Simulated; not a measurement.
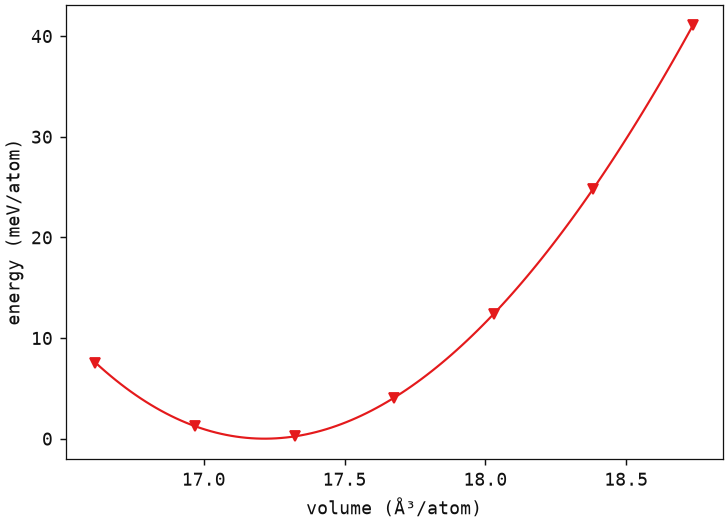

The plot gives the computed energy against volume.

How it was computed, with an electronic-structure code: plane-wave DFT, no spin polarisation; energies at scaled volumes of the given cell, shape and fractions fixed, counted from the fit's minimum, third-order Birch-Murnaghan fit. Level: r2SCAN.

For which of these solids was it computed?
A. Ti, Im-3m (No. 229)
B. SnSe₂, P-3m1 (No. 164)
C. As, Pm-3m (No. 221)

Answer. A, Ti: energy from 0.22 meV/atom to 41.07 meV/atom, V0 17.22 Å³/atom, B0 110 GPa. The others give: As, energy from 0.02 meV/atom to 21.15 meV/atom, V0 19.73 Å³/atom, B0 89.8 GPa; SnSe₂, energy from 0.46 meV/atom to 74.64 meV/atom, V0 27 Å³/atom, B0 66.1 GPa.

For SnSe₂, limits of the calculation: the atomic fractions, and in a volume scan the shape, are frozen while scaling, which makes layered, chain and framework solids too stiff.

Time and hardware: 3 timed runs behind this (r2SCAN equation of state) needed 7 to 48 s of wall time each, on 1 to 2 threads of various Arm Neoverse and Intel Xeon processors. The hosts were shared with other jobs. The program was a development build.
